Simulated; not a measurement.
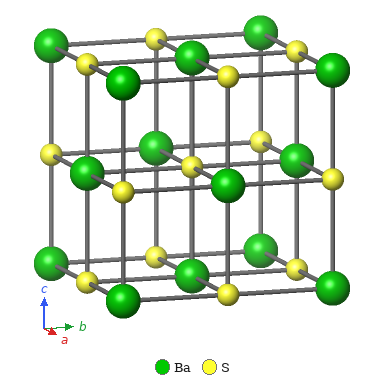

System: BaS, space group Fm-3m (No. 225). The picture shows the conventional cell.

Structure:
```
Ba S
1.0
     0.00000    3.19370    3.19370
     3.19370    0.00000    3.19370
     3.19370    3.19370    0.00000
Ba S
1 1
Direct
  0.00000 0.00000 0.00000
  0.50000 0.50000 0.50000
```

One of the inputs:
```
crystal:
  lattice:
    - [0.0, 3.2043605431, 3.2043605431]
    - [3.2043605431, 0.0, 3.2043605431]
    - [3.2043605431, 3.2043605431, 0.0]
  atoms:
    - { symbol: Ba, position: [0.0, 0.0, 0.0] }
    - { symbol: S, position: [0.5, 0.5, 0.5] }
kpoints:
  mp_grid: { grid: [8, 8, 8] }
scf:
  occupations: { method: fermi_dirac, width: 0.02 }
hamiltonian:
  xc: pbe
  pseudopotentials: { kind: all_electron, datasets: crystal }
output:
  forces: true
  stress: true
  eigenvalues: true
  efg: { contact_densities: true }
```

Command:
```bash
dft run input.yaml --threads 1 --pin off --max-ram 3072MiB --backend cpu --events-out ev --progress --plain --runs-dir out
```

Computed with an electronic-structure code: periodic Kohn-Sham DFT of a crystal at fixed atoms, scaled to the stated factor times the given cell; pressure positive in compression. Level: PBE.

```tsv
setting	value
method	all-electron PAW
relativity	scalar
k mesh	8×8×8
occupations	Fermi–Dirac
smearing width	0.02 eV
nucleus	Gaussian
```

V(given) is 32.57 Å³/atom.

Describe the result: the pressure against V/V(given). The V/V(given) takes the values 0.94, 0.95, 1.01, 1.04.

The pressure falls from 4.051 GPa at V/V(given) 0.94 to −0.801 GPa at 1.04, and changes sign near 1.02.

```csv
V/V(given),pressure (GPa)
0.94,4.051
0.95,3.440
1.01,0.392
1.04,-0.801
```

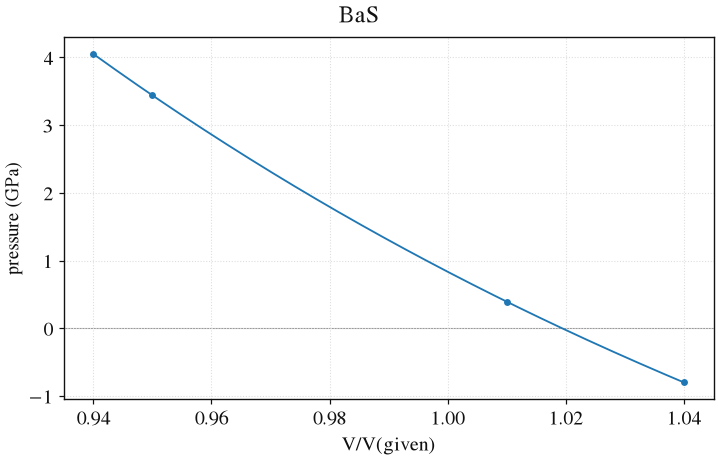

Caveats: no spin-orbit coupling on heavy atoms.

Timing: 4 timed runs behind this (inputs of 2 atoms) needed 4.4 to 4.8 s of wall time each, on one thread of Intel Xeon Platinum 8488C (Sapphire Rapids). The hosts were shared with other jobs. The program was a development build.
